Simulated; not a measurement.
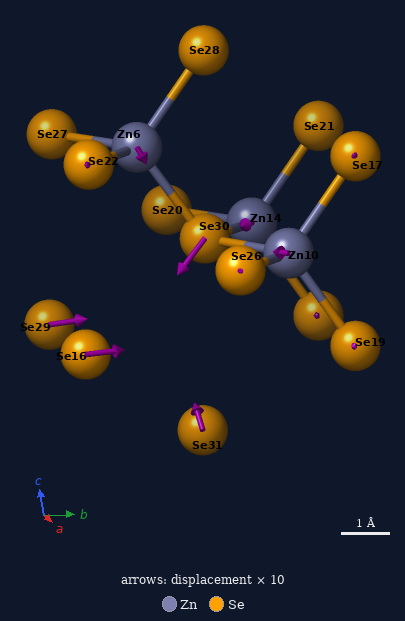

A relaxation of a defect cell of composition Zn$_{15}$Se$_{16}$. The starting structure is drawn; purple arrows show the displacements, magnified 10 times.

Style: ball-and-stick. Shown: the atoms within 4.2 Å of the atom that moves most (axes of the larger cell on standard axes (2 times the calculation's cell)), slightly off an axis.

Theory: DFT PBE, scalar-relativistic, plane waves, PAW. (plane-wave cutoff 420 eV; k-point mesh 2 × 2 × 2; occupations gaussian; smearing width 0.02 eV; mesh shifted by (0.5, 0.5, 0.5); collinear spin; atoms relaxed in a fixed cell; force threshold 0.03 eV/Å; at most 40 steps)

Describe the change and its energy.

The energy falls by 90.1 meV per cell of the calculation in 2 geometry steps. The largest force component goes from 0.34 to 0.02 eV/Å. The atom that moves furthest is a Se atom (0.10 Å roughly along [−1 −2 −3]). Largest moves by element: Se 0.10 Å, Zn 0.06 Å. The lattice vectors keep their values. Near-neighbour distances that change, for instance: Se–Zn 2.492 → 2.455 Å, Se–Zn 2.482 → 2.501 Å, Se–Zn 2.433 → 2.449 Å. Bond angles that change, for instance: Se–Zn–Se 108.4° → 111.4°, Zn–Se–Zn 111.2° → 108.3°, Se–Zn–Se 108.8° → 111.5°. The run took 3.6 min on 8 threads of Arm Neoverse V2, with other jobs on the host, peak memory 6.7 GiB.
